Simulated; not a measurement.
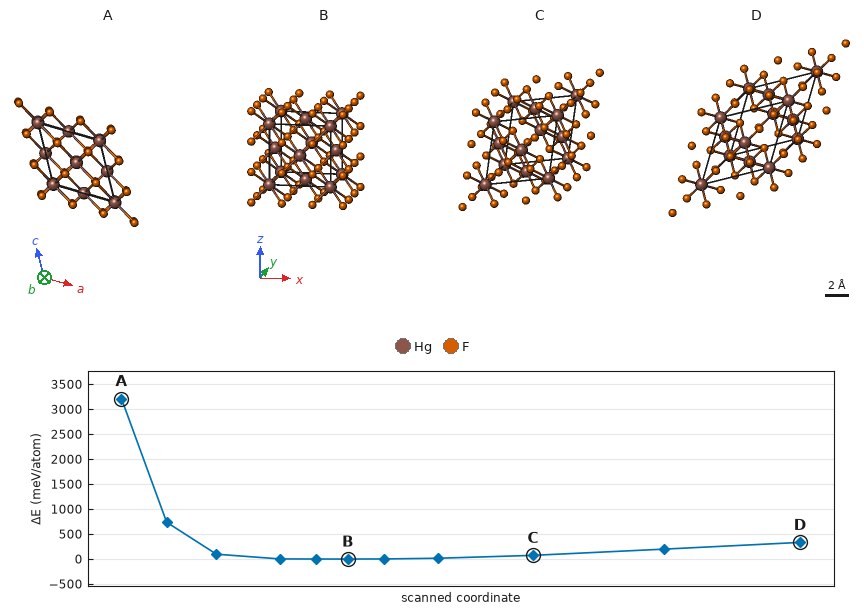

A scan of solid HgF₂ (Fm-3m) along one coordinate. x, y and z are the Cartesian axes of the input. A ball-and-stick model of the conventional cell (4 times the calculation's cell), seen slightly off an axis. Lengths and directions refer to the drawn axes.

The calculation used DFT LDA, scalar-relativistic, plane waves, PAW. Set-up: plane-wave cutoff 420 eV; k-point mesh 10 × 10 × 10; occupations gaussian; smearing width 0.05 eV; no spin polarisation. Energies (free energies at the smearing named) are counted from the cell as listed in its source, which wasn't relaxed.

**What is being scanned?**

The ratio of the cell's length along [111] to its lengths across, counted as 1 for the reference, is changed at fixed volume (a trigonal path), with the atoms kept at their fractional coordinates. In the frames the relative ratio is 0.50 (A), 1.00 (B), 1.41 (C), 2.00 (D). Of the computed points the lowest is at the relative ratio 1.00, 0 meV/atom. The unrelaxed reference is under a pressure of −5.0 GPa. The distortion takes the space group from Fm-3m to R-3m. At the relative ratio 2.00 the cell of the drawing goes a 5.540 → 6.218 Å, b 5.540 → 6.218 Å, c 5.540 → 6.218 Å, α 90.0° → 60.0°, β 90.0° → 60.0°, γ 90.0° → 60.0°.

Cost: 11 of the runs behind this (LDA single point; inputs of 3 atoms) took 2.8 to 7 s of wall time each (median 4.8 s), on one thread of Arm Neoverse V1. Launch command: `dft run input.yaml --threads 1 --pin off --max-ram 2560MiB --backend cpu --events-out ev --progress --plain --runs-dir out`. The hosts were shared with other jobs. The program was a development build.
